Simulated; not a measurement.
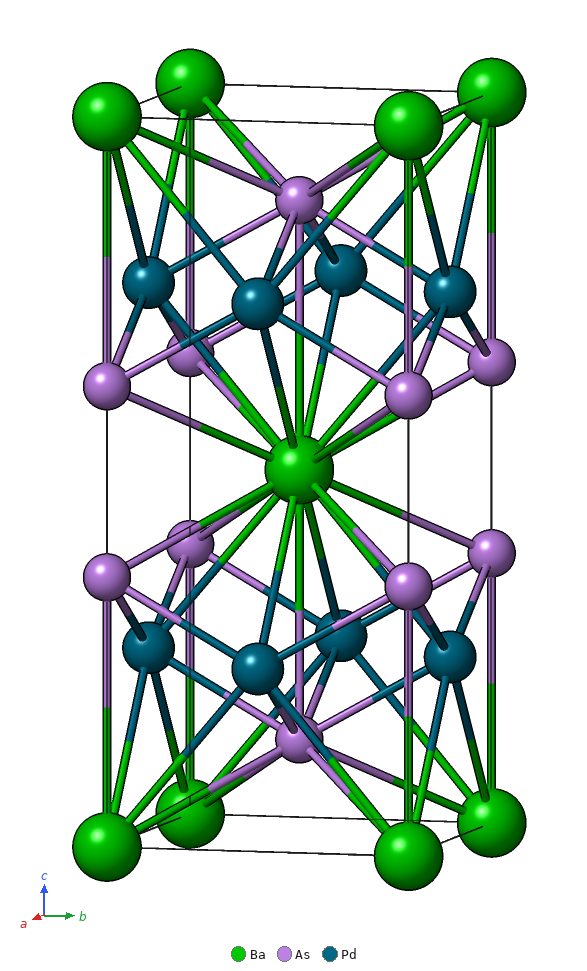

This ball-and-stick model is shown slightly off an axis. The conventional unit cell is outlined; an atom on or near a face, edge or corner is repeated at each equivalent position.

BaAs$_{2}$Pd$_{2}$, ThCr₂Si₂ type, space group I4/mmm (No. 139), a = 4.523 Å, b = 4.523 Å, c = 10.623 Å, α = 90.00°, β = 90.00°, γ = 90.00°. The initial geometry was a structure listed in the Materials Project. Earlier steps of the study may have refined or changed the cell and positions. It went into a calculation with the program.

This one geometry was computed with an electronic-structure code (DFT, plane waves, PAW) at four levels of theory: PBE, r2SCAN, LDA and PBE with spin-orbit coupling.

Which level gives the highest pressure at this volume, and what does that say about its equilibrium volume?

Highest: PBE (0.0 GPa) and PBE with spin-orbit coupling (0.0 GPa), which points to the largest equilibrium volume. Lowest, with the smallest volume: LDA (-6.9 GPa). Levels within 0.5 GPa of each other can't be told apart.

How does the band gap change with the level of theory?

All levels give a metal.

Collect the results in a table.

| level | cutoff (eV) | k-mesh of the run's cell | gap (eV) | pressure (GPa) |
| --- | --- | --- | --- | --- |
| PBE | 420 | 12×12×12 | metal | 0.0 |
| r2SCAN | 500 | 12×12×12 | metal | -1.6 |
| LDA | 420 | 12×12×12 | metal | -6.9 |
| PBE with spin-orbit coupling | 420 | 12×12×12 | metal | 0.0 |

Gaps are taken on the k-mesh, the band path or extra points of each run.

Wall-clock times with 5 atoms in the input: PBE single point, 96 s; LDA single point, 98 s; r2SCAN single point, 2.7 min; PBE single point with spin-orbit coupling, 6.7 min. They ran on 2 threads of Arm Neoverse V2. Launch command: `dft run input.yaml --threads 2 --pin off --max-ram 5120MiB --backend cpu --events-out ev --progress --plain --runs-dir out`. The times give a sense of scale, and aren't a controlled comparison. The hosts were shared, so the times are rough. The program was a development build.
